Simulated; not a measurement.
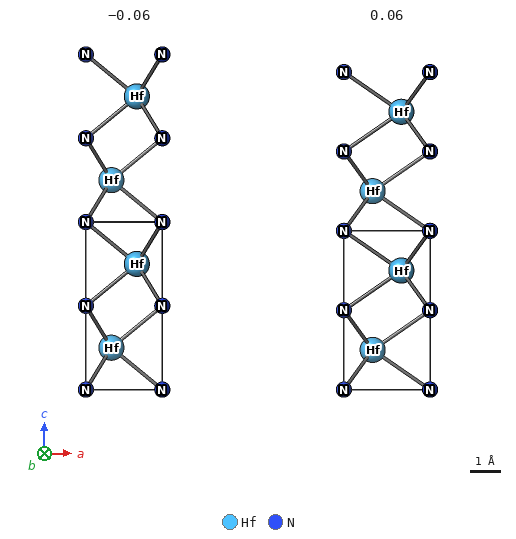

Crystalline HfN (set up in P6_3/mmc), under biaxial strain in the a–b plane (c relaxed, atoms fixed by symmetry), with energies (extrapolated to zero smearing) counted from the relaxed crystal, which is the row at zero. The picture shows the first and the last member. A ball-and-stick model of the cell of the calculation, repeated 1 × 1 × 2 with one cell outlined, seen along the b axis.

Computed with an electronic-structure code: DFT PBE, scalar-relativistic, plane waves, PAW. Set-up: plane-wave cutoff 420 eV; k-point mesh 18 × 18 × 10; occupations gaussian; smearing width 0.1 eV; no spin polarisation; force threshold 0.008 eV/Å.

```csv
strain,energy (meV/atom),a (Å),c (Å)
−0.06,173.15,2.970,5.640
−0.04,74.99,3.033,5.567
−0.02,18.00,3.096,5.506
0.0,0.00,3.159,5.451
0.02,17.33,3.222,5.407
0.04,?,?,?
0.06,145.06,3.349,5.343
```

Fill in the missing row.

A parabola through three neighbouring rows (0.0, 0.02, 0.06) gives, with Lagrange weights, (−0.3333)(0.00) + (1.0000)(17.33) + (0.3333)(145.06) = 65.68 meV/atom. The calculation gives 66.77 meV/atom (a = 3.286 Å, c = 5.372 Å). The estimate is 1.09 meV/atom too low. From the first member to the last: Hf–Hf 2.970 → 3.349 Å, Hf–N 2.220 → 2.350 Å.

The whole series:

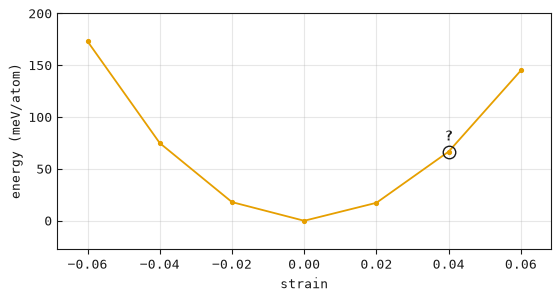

Wall time of the runs with 4 atoms in the input, where recorded: PBE single point, 22 s; PBE cell relaxation (6 runs), 88 s to 2.9 min each. They ran on one thread of Arm Neoverse V1. Launch command: `dft run input.yaml --threads 1 --pin off --max-ram 2560MiB --backend cpu --events-out ev --progress --plain --runs-dir out`. Each time covers all that its run computed. The hosts were shared, so the times are rough. The program was a development build.
